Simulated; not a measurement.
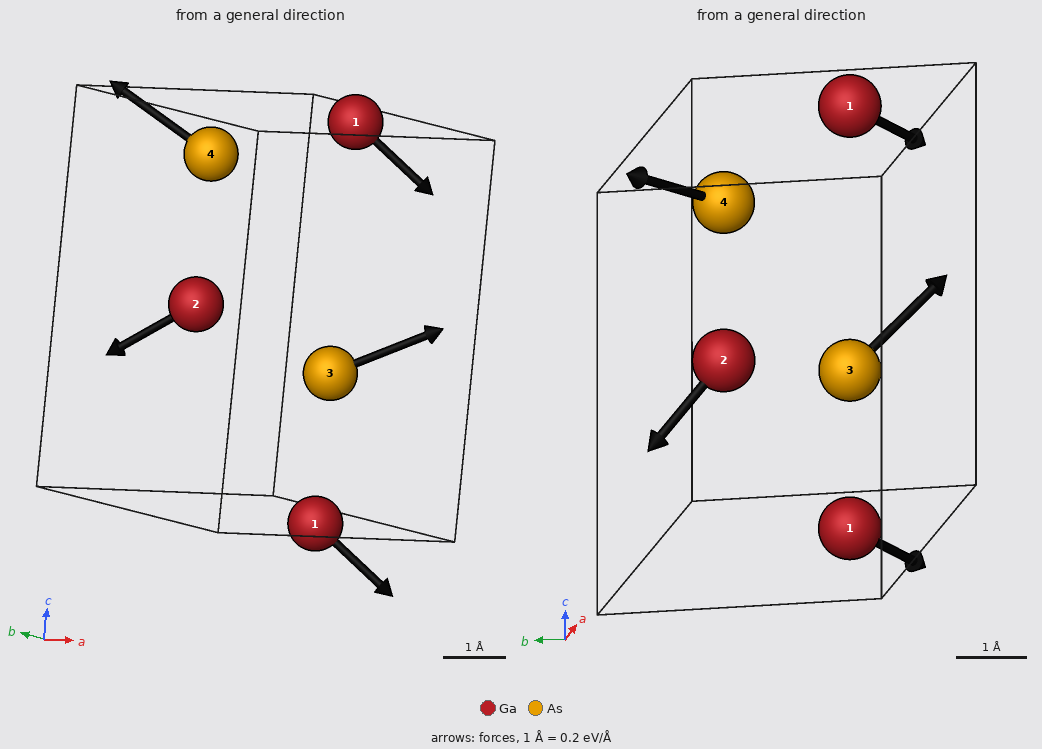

The image is a spheres-only drawing of a crystal, viewed from two general directions. One cell (the run's own, in a reduced setting) is framed, with atoms on its boundary repeated. The arrows are the computed forces on the atoms.

System: GaAs. Method: DFT PBE, scalar-relativistic, plane waves, PAW; a kinetic-energy cutoff of 420 eV, k-points about 0.16 Å⁻¹ apart, Gaussian smearing of 0.03 eV, no spin polarisation.

### Are the atoms in equilibrium?

No. The atoms still feel forces of up to about 0.33 eV/Å, far above a usual threshold of 0.01 to 0.03 eV/Å.

### Name the atom under the greatest force.

As3 and As4, about 0.33 eV/Å.

### What is the average force on each element?

Mean magnitudes: about Ga 0.26 eV/Å, As 0.33 eV/Å.

The structure comes from a structure listed in the Materials Project. The cell was then strained or its atoms displaced on purpose. It went into a calculation with the program.

The PBE single point behind this (4 atoms in its input) needed 69 s (wall time) on one thread of AMD EPYC 7R43 (Zen 3), with a peak memory of 0.69 GiB. The host was shared with other jobs. The program was a development build.
